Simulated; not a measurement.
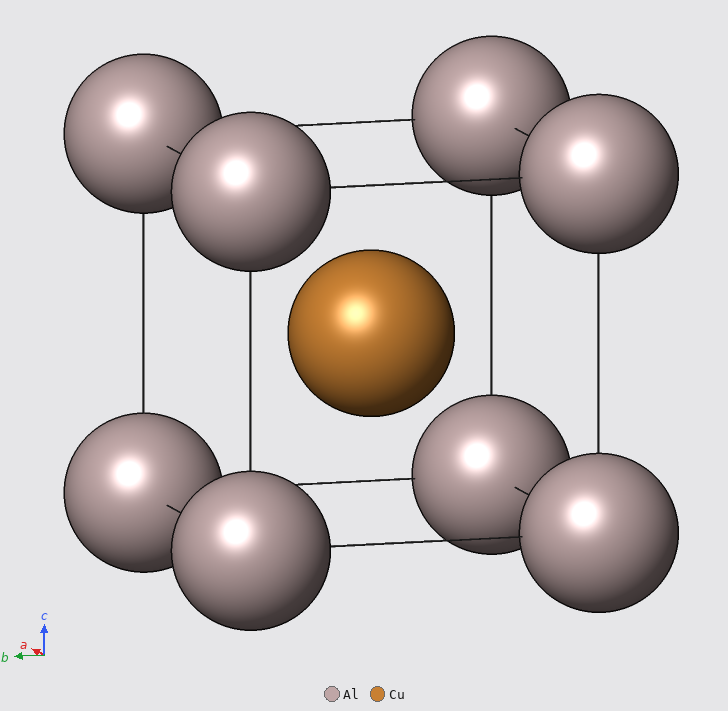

The image is a spheres-only drawing of a crystal, viewed from a general direction. One conventional unit cell is framed, with atoms on its boundary repeated.

AlCu, space group Pm-3m (No. 221), a = 3.24 Å, b = 3.24 Å, c = 3.24 Å, α = 90.00°, β = 90.00°, γ = 90.00°.

The calculation used an electronic-structure code, DFT r2SCAN, scalar-relativistic, plane waves, PAW, with an energy cutoff of 500 eV, the zone sampled with 16×16×16 points, Gaussian smearing of 0.15 eV, no spin polarisation.

Predict the gap.

No gap: in this calculation bands cross the Fermi level.

What is the computed pressure?

The computed pressure is -18.8 GPa (stretched: it would shrink).

The starting point was a structure listed in the Materials Project. The cell was then strained or its atoms displaced on purpose. An electronic-structure calculation with the program was run on it.

At this level of theory the cell isn't at rest (stretched, at -19 GPa), so its distances can differ from those at equilibrium, the more so the softer the solid.

The r2SCAN single point behind this (2 atoms in its input) took 19 s on one thread of AMD EPYC (Zen 3), with a peak memory of 0.44 GiB. Command: `dft run input.yaml --threads 1 --pin off --max-ram 2560MiB --backend cpu --events-out ev --progress --plain --runs-dir out`. The host was shared, so the time is rough. The program was a development build.
